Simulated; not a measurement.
# Cs$_{2}$O: what the fields show

Input file:

```
crystal:
  lattice:
    - [2.1274599847, 1.2282895929, 7.424923134]
    - [-2.1274599847, 1.2282895929, 7.424923134]
    - [0.0, -2.4565791917, 7.424923133]
  atoms:
    - { symbol: Cs, position: [0.2654212844, 0.2654212844, 0.2654212844] }
    - { symbol: Cs, position: [0.7345787156, 0.7345787156, 0.7345787156] }
    - { symbol: O, position: [0.0, 0.0, 0.0] }
basis:
  ecutwfc: 420
kpoints:
  mp_grid: { grid: [12, 12, 12] }
hamiltonian:
  xc: pbe
scf:
  occupations: { method: gaussian, width: 0.02 }
output:
  forces: true
  stress: true
  eigenvalues: true
  write_density: true
  write_potential: true
  elf: true
  volumetric_format: npy
relax:
  adjacent_minimum: "off"
  f_tol: 0.01
  max_steps: 80
  cell: { stress_tol: 0.05 }
```

Command:

```sh
dft run input.yaml --threads 1 --pin off --max-ram 2560MiB --backend cpu --events-out ev --progress --plain --runs-dir out
```

Below, planes, directions and counts refer to the conventional cell (a = 4.25 Å, b = 4.25 Å, c = 22.27 Å, α = 90.00°, β = 90.00°, γ = 120.00°).

The fields are those of the relaxed geometry.

Space group R-3m.

Theory: DFT PBE, scalar-relativistic, plane waves, PAW.

Core electrons are frozen (PAW), and the valence fields are smoothed inside the atomic spheres.

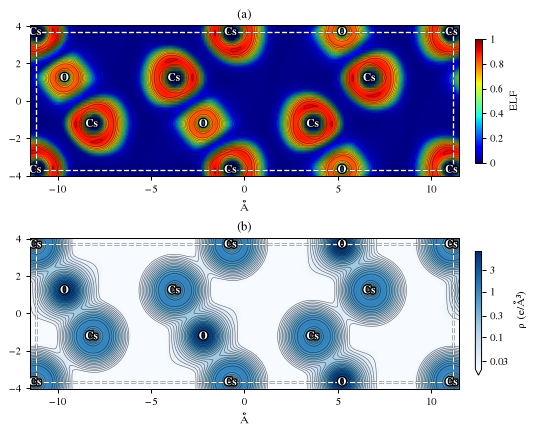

Figure 1. (a) ELF; (b) valence pseudo-density on the (110) plane of the conventional cell.

**Describe what can be read from this map.**

The section cuts through Cs and O sites.
Cs–O (2.88 Å): ρ at the midpoint is about 0.19 e/Å³; the ELF is about 0.15 at the midpoint; an ionic contact with no shared pair.
Between the atoms the lowest density in this plane is 0.003 e/Å³.
The features right at Cs lie inside the PAW spheres, where the map follows smoothed inner orbitals and isn't to be read closely.

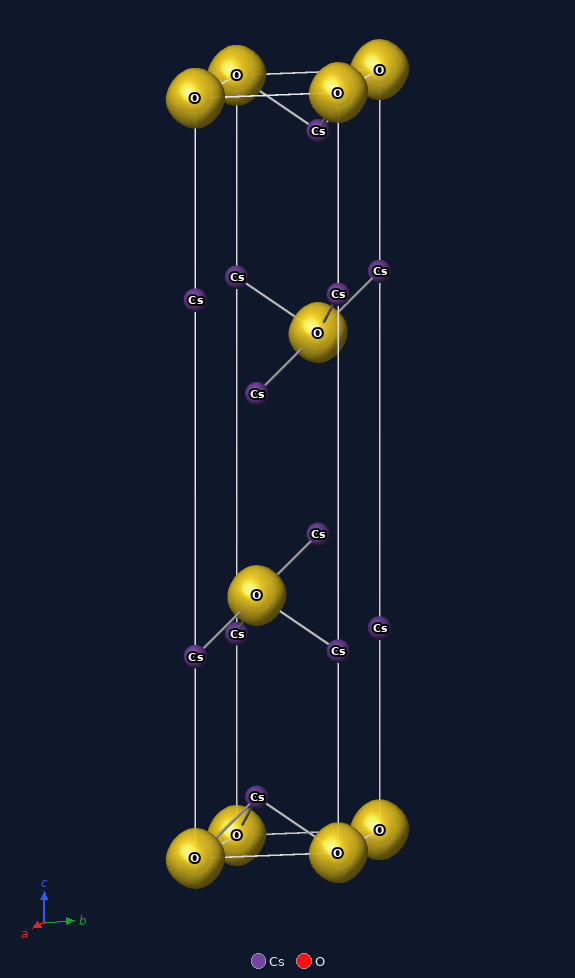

Figure 2. Isosurface of the ELF at 0.75 (yellow), seen slightly off an axis. Core shells and regions of very low density are left out. Sticks mark near contacts.

**Where are the electrons localised?**

The ELF exceeds this value in three regions wrapped around O (the valence shell of each), counted in one cell of 9 atoms. Any copies at cell faces, edges or corners count once.

**Does the calculation make it a metal, or give it a gap?**

It is gapped, with a Kohn–Sham gap of 0.57 eV on the k-point mesh (the band edges may lie off the mesh, which would make the gap smaller).

Run time: the PBE cell relaxation behind this (3 atoms in its input) took 62 s on one thread of AMD EPYC 7R43 (Zen 3), with a peak memory of 0.68 GiB. The host was shared, and the program was a development build.
